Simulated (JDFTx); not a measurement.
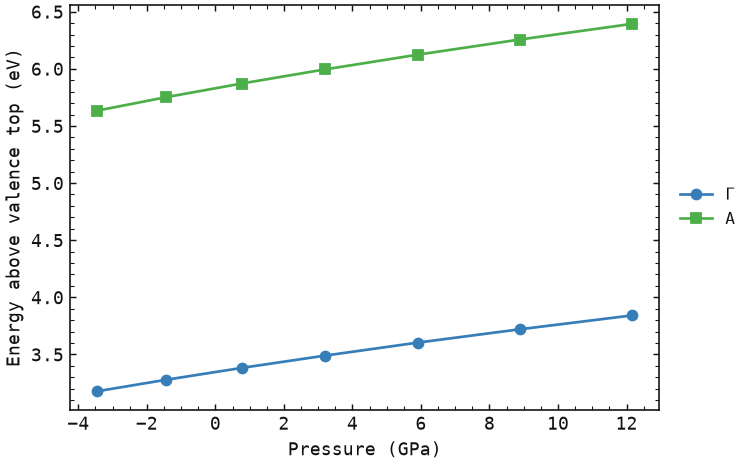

Lowest conduction level at each named k point, counted from the valence-band top at Γ.

System: wurtzite MgO, space group P6_3mc (No. 186), 4 atoms in the cell. The cell is scaled at fixed shape and fractional positions. At 11.80 Å³/atom, a = 3.308 Å, c = 4.983 Å (hexagonal axes). JDFTx 1.7.0 (patched build); PBE, PseudoDojo-SR-PBE-0.5-standard, no spin polarisation, no spin-orbit coupling, 9×9×6 k mesh, 1143 eV cutoff, Fermi-Dirac smearing of 0.05 eV.

**How does each level move from −3.5 GPa to 12.2 GPa?**

Γ rises by 0.66 eV and A rises by 0.76 eV.

**Which of these conduction levels is lowest, and does that change?**

The lowest is the one at Γ, over the whole range, so among these points the gap stays direct.

**What are the pressure coefficients?**

Straight lines through the points have slopes of +42 at Γ and +49 at A (meV per GPa).

The values:
```
pressure  Γ (eV)  A (eV)  volume (Å³/atom)
−3.5 GPa    3.18    5.63             12.51
−1.4 GPa    3.28    5.75             12.28
 0.8 GPa    3.38    5.87             12.04
 3.2 GPa    3.49    6.00             11.80
 5.9 GPa    3.60    6.12             11.57
 8.9 GPa    3.72    6.26             11.33
12.2 GPa    3.84    6.39             11.10
```

LDA, GGA and most meta-GGA functionals understate gaps. The usual form of MgO is rocksalt.

Wall time of the runs with 4 atoms in the input: PBE equation of state (6 runs), 2 to 2.8 min each on one thread of Arm Neoverse V2; PBE single point, 3.1 min on one thread of Arm Neoverse V1. Launch command: `jdftx -c 1 -i MgO.in -o MgO.out`. This isn't a like-for-like benchmark. The hosts were shared, so the times are rough.
